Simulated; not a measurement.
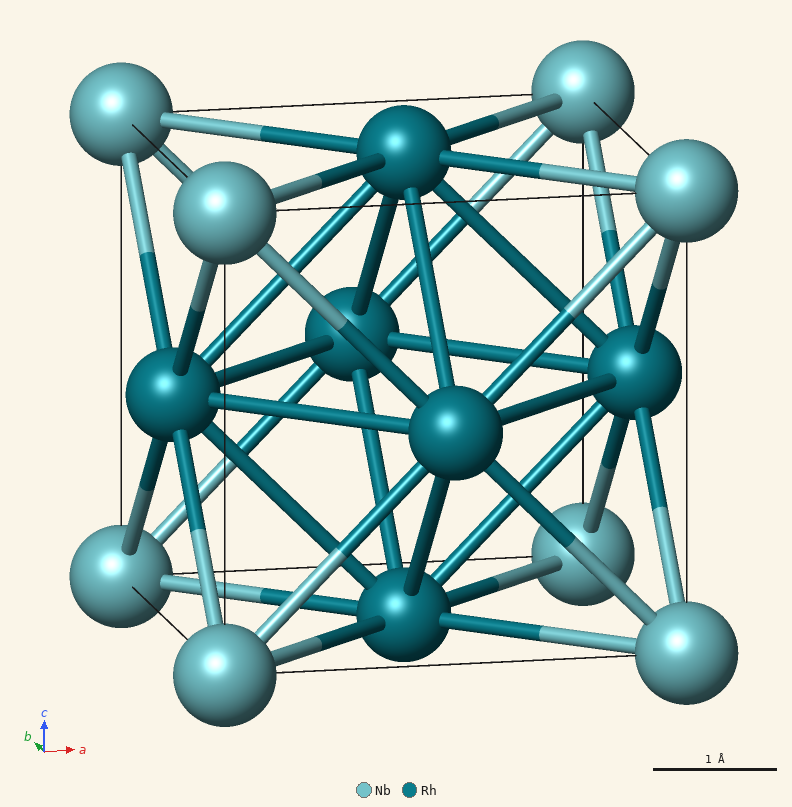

Structure drawing (ball-and-stick), viewed slightly off an axis. Thin lines show the conventional unit cell, with boundary atoms drawn in all their periodic places. Cell: a = 3.87 Å, b = 3.87 Å, c = 3.87 Å, α = 90.00°, β = 90.00°, γ = 90.00°.

The initial geometry was a structure as deposited in the Crystallography Open Database. Earlier steps of the study may have refined or changed the cell and positions. It was the input of a calculation with the program.

**Notes on the structure:**

Formula: NbRh₃. It is primitive cubic, space group Pm-3m (No. 221). The structure type is Cu₃Au (L1₂) type. Counting shared atoms by their share gives 1 Nb, 3 Rh, or 4 atoms. About every Nb there are twelve Rh in a cuboctahedral arrangement at about 2.7 Å. The Rh atoms are each bonded to eight Rh and four Nb in a cuboctahedral arrangement (about 2.7 Å to Rh, 2.7 Å to Nb). The bonds build a three-dimensional framework.

Computational set-up: DFT r2SCAN, scalar-relativistic, plane waves, PAW, wavefunction cutoff 500 eV, Brillouin-zone sampling on a 12×12×12 mesh, Gaussian smearing of 0.1 eV, no spin polarisation.

**Does it come out as a metal, or with a gap?**

No gap: in this calculation bands cross the Fermi level.

**What are the atomic charges by Bader's partition?**

Nb +1.50 e; Rh -0.50 e.

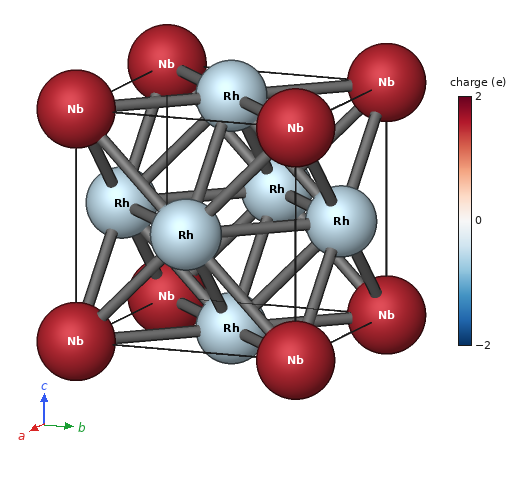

The atoms coloured by those charges. The run's cell of 4 atoms is drawn.

**Is the structure relaxed at this level of theory?**

Yes. All forces vanish to within 0.01 eV/Å. The pressure is 0.0 GPa, close to zero.

Cost: the r2SCAN single point behind this (4 atoms in its input) needed 91 s of wall time on one thread of Intel Xeon Platinum 8559C (Emerald Rapids). The command was `dft run input.yaml --threads 1 --pin off --max-ram 2560MiB --backend cpu --events-out ev --progress --plain --runs-dir out`. The host was shared, so the time is rough. The program was a development build.
